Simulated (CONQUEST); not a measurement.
**Single-point calculation of InTe**

InTe (Fm-3m, 4 atoms in the cell), computed with Kohn-Sham DFT of a periodic cell, PBEsol, PseudoDojo NC PBEsol, no spin polarisation (CONQUEST 1.3).

The structure derives from an entry of the Crystallography Open Database.

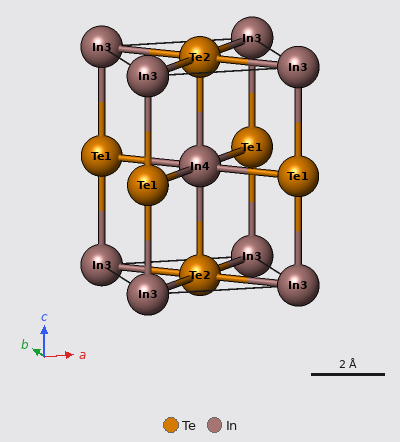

Figure 1. The structure (ball-and-stick view of the cell of the calculation, seen slightly off an axis; atoms are numbered from 1 in the order of the input). An atom can appear more than once, as a periodic image. Near neighbours in the periodic cell (some may lie outside the picture): Te has 6 In at 3.08 Å; In has 6 Te at 3.08 Å.

**Input file**
```
IO.Title InTe
IO.Coordinates coords.dat
IO.FractionalAtomicCoords T
IO.Iprint 2
IO.Iprint_init 1
General.NumberOfSpecies 2
General.PseudopotentialType hamann
AtomMove.TypeOfRun static
AtomMove.FullStress T
Grid.GridCutoff 120
DM.SolutionMethod diagon
Diag.MPMesh T
Diag.GammaCentred T
Diag.MPMeshX 6
Diag.MPMeshY 6
Diag.MPMeshZ 5
Diag.kT 0.00183747
minE.SCTolerance 1e-6
SC.MaxIters 100
IO.AtomChargeOutput T
IO.DumpChargeDensity T
IO.DumpESPot T
%block ChemicalSpeciesLabel
1 127.600 Te
2 114.820 In
%endblock
```

Run on 1 thread of Intel Xeon @ 2.50GHz (Skylake/Cascade Lake), 32 GiB of memory available, shared host.

Launched with:
```bash
OMP_NUM_THREADS=1 Conquest
```

**What the program printed**
```
Simulation cell dimensions:     8.2312 a0 x     8.2312 a0 x    11.6407 a0

      Atomic coordinates (a0)
         Atom         X         Y         Z  Species
            1    0.0000    0.0000    5.8204        1
            2    4.1156    4.1156    0.0000        1
            3    0.0000    0.0000    0.0000        2
            4    4.1156    4.1156    5.8204        2

         Monkhorst-Pack mesh:   6 x   6 x   5 gamma-centred
        This calculation includes non-local pseudopotentials,
         with a maximum core radius of      8.31263461

    Job title: InTe
    Job to be run: static calculation

    Ground state search:
      Support functions represented with PAO basis
      1:1 PAO to SF mapping
      Non-spin-polarised electrons
      Solving for the K matrix using diagonalisation
      Using Fermi-Dirac smearing

    Integration grid size:     48 x   48 x   60

    Integration grid spacing:  0.171 a0 x 0.171 a0 x 0.194 a0

    Number of species:  2
    --------------------------------------------------------
    |   #  mass (au)  Charge (e)  SF Rad (a0)  NSF  Label  |
    --------------------------------------------------------
    |   1    127.600      16.000        7.178   18  Te     |
    |   2    114.820      13.000        8.537   18  In     |
    --------------------------------------------------------
          SCF tolerance:                 0.00000100
          SCF iterations:               100

    LibXC version:  6. 2. 2
    Using the GGA functional Perdew, Burke & Ernzerhof SOL
    Using the GGA functional Perdew, Burke & Ernzerhof SOL

           radial cut-off to be used is taken to be max PAO cut-off radius for this species:    6.869827

           greatest ang. mom. for making density from PAOs:  2

           radial cut-off to be used is taken to be max PAO cut-off radius for this species:    8.312635

           greatest ang. mom. for making density from PAOs:  2
    Minimum blocs/proc is     2160. Maximum blocs/proc is     2160
    set_atom_dens: In set_atomic_density, electrons :      58.000000000000
 matrix_size & matrix_size_padH =           72          72

    Screened ion int: energy:    -257.399655014717 Ha

    new_SC_potl: Starting.  Tolerance:  0.10000E-05

    PulayMixSC: Starting Pulay mixing, A_up =  0.500 A_dn =  0.500
    PulayMixSC: Spin non-polarised calculation.
          Harris-Foulkes Energy            :      -341.964264273102572 Ha
          GroundState Energy (E-(1/2)TS)   :      -341.964514042221936 Ha
          Free Energy (E-TS)               :      -341.964763811341300 Ha
          DFT Total Energy                 :      -341.944034702061458 Ha
          Total number of electrons        :        58.000000000001556
    PulayMixSC: Pulay iteration     1 residual:              0.99578E-03
          Harris-Foulkes Energy            :      -341.953280321417253 Ha
          GroundState Energy (E-(1/2)TS)   :      -341.953561791309028 Ha
          Free Energy (E-TS)               :      -341.953843261200802 Ha
          DFT Total Energy                 :      -341.952543063700659 Ha
          Total number of electrons        :        58.000035180830913
    PulayMixSC: Pulay iteration     2 residual:              0.26946E-03
          Harris-Foulkes Energy            :      -341.952839491308850 Ha
          GroundState Energy (E-(1/2)TS)   :      -341.953114713573029 Ha
          Free Energy (E-TS)               :      -341.953389935837208 Ha
          DFT Total Energy                 :      -341.952817572273602 Ha
          Total number of electrons        :        58.000055648205830
    PulayMixSC: Pulay iteration     3 residual:              0.95747E-04
          Harris-Foulkes Energy            :      -341.952825096366666 Ha
          GroundState Energy (E-(1/2)TS)   :      -341.953101596584020 Ha
          Free Energy (E-TS)               :      -341.953378096801373 Ha
          DFT Total Energy                 :      -341.952825085645657 Ha
          Total number of electrons        :        58.000067835819223
    PulayMixSC: Pulay iteration     4 residual:              0.31565E-04
          Harris-Foulkes Energy            :      -341.952825765156604 Ha
          GroundState Energy (E-(1/2)TS)   :      -341.953102088633727 Ha
          Free Energy (E-TS)               :      -341.953378412110851 Ha
          DFT Total Energy                 :      -341.952825731730400 Ha
          Total number of electrons        :        58.000072852580239
    PulayMixSC: Pulay iteration     5 residual:              0.35397E-05
          Harris-Foulkes Energy            :      -341.952825972827156 Ha
          GroundState Energy (E-(1/2)TS)   :      -341.953102267280258 Ha
          Free Energy (E-TS)               :      -341.953378561733359 Ha
          DFT Total Energy                 :      -341.952825971987295 Ha
          Total number of electrons        :        58.000071818039700
    PulayMixSC: Pulay iteration     6 residual:              0.34881E-06
    PulayMixSC: Reached SCF tolerance of  0.34881E-06 after      6 iterations
      | Number of electrons      =        58.000072
      |* band energy as 2Tr[K.H] =       -50.392989350571284 Ha
      |  screened ion-ion energy =      -257.399655014717212 Ha
      |  Ha correction           =         1.177482579399725 Ha
      |  XC correction           =       -35.337668245604526 Ha
      | GS Energy as E-(1/2)TS   =      -341.953102267280258 Ha
      | Free Energy as E-TS      =      -341.953378561733359 Ha
      |* Harris-Foulkes energy   =      -341.952825972827156 Ha
      |* DFT total energy        =      -341.952825971987295 Ha
      |  estimated accuracy      =        -0.000000000839862 Ha

    force: Forces on atoms (Ha/a0)
    force:  Atom   X              Y              Z
    force:     1   0.0000000000  -0.0000000000  -0.0000000000
    force:     2  -0.0000000000  -0.0000000000   0.0000000000
    force:     3   0.0000000000   0.0000000000  -0.0000000000
    force:     4  -0.0000000000   0.0000000000  -0.0000000000

    force: Maximum force :        0.00000000(Ha/a0) on atom         4 in z direction
    force: Force Residual:        0.00000000 Ha/a0
    force: Total stress:         -0.36303032     0.00000000     0.00000000 GPa
                             0.00000000    -0.36303032     0.00000000
                             0.00000000     0.00000000    -0.63798279
    force: Average pressure:      0.45468114 GPa

    force: Finished force
    get_E_and_F: Change in energy during last step of electronic optimisation: -0.20767E-06

    BIBLIOGRAPHY: Please consider citing the following references in the conquest.bib file

    CONQUEST:         Bowler2002pt, Miyazaki2004, Nakata2020
    Basis:            Bowler2019
    DM:               Bowler:2006xr
    Pseudopotentials: Hamann2013, Bowler2019
    XC references from LibXC:
```

**Key numbers**

| quantity | value |
| --- | --- |
| outcome | converged |
| space group (tolerance 0.01 Å) | Fm-3m (225) |
| electrons treated | 58 |
| free energy | −9305.0255 eV |
| gap on the k-point mesh | none (metallic) |
| pressure | 0.45 GPa |
| largest force (length of the vector) | under 0.001 eV/Å |
| wall time | 93 s |
| peak memory | 1 GiB |
